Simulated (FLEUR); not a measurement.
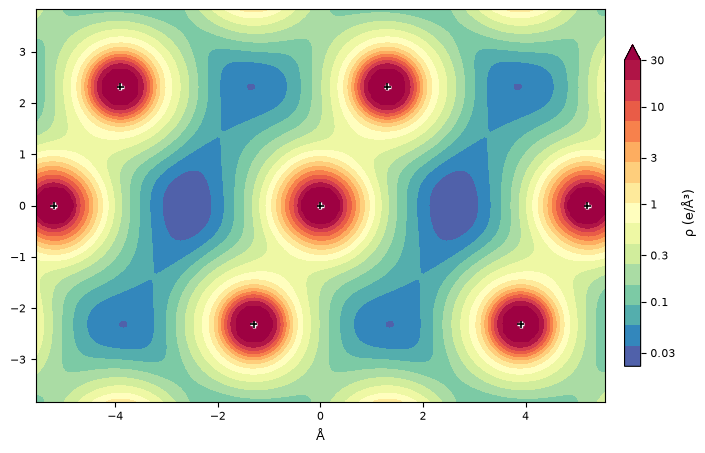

The total electron density on a plane through atoms (crosses mark nuclei in the plane).

Method: FLEUR, Kohn-Sham DFT of a periodic cell, PBEsol, all-electron.

Candidates:
A. BN, a = 2.55 Å, b = 2.55 Å, c = 4.23 Å, α = 90.00°, β = 90.00°, γ = 120.00°. Space group P6₃mc; a structure from a database of computed crystals, not necessarily the ambient phase.
B. Te$_{2}$Pt, a = 4.01 Å, b = 4.01 Å, c = 5.20 Å, α = 90.00°, β = 90.00°, γ = 120.00°. Space group P-3m1.
C. MnSe, a = 5.82 Å, b = 5.82 Å, c = 5.82 Å, α = 90.00°, β = 90.00°, γ = 90.00°. Space group F-43m; spin-polarised.

Q: Which candidate gave the map?

A: Candidate B: Te$_{2}$Pt on the (110) plane of the conventional cell, which holds Pt and Te. Te–Pt (2.66 Å): the density is about 0.52 e/Å³ at the midpoint.

Run times: 3 timed runs behind this (inputs of 2 to 4 atoms) needed 36 s to 6.4 min of wall time each, on 1 to 4 threads or MPI ranks of various AMD EPYC, Arm Neoverse and Intel Xeon processors. The hosts were shared with other jobs.
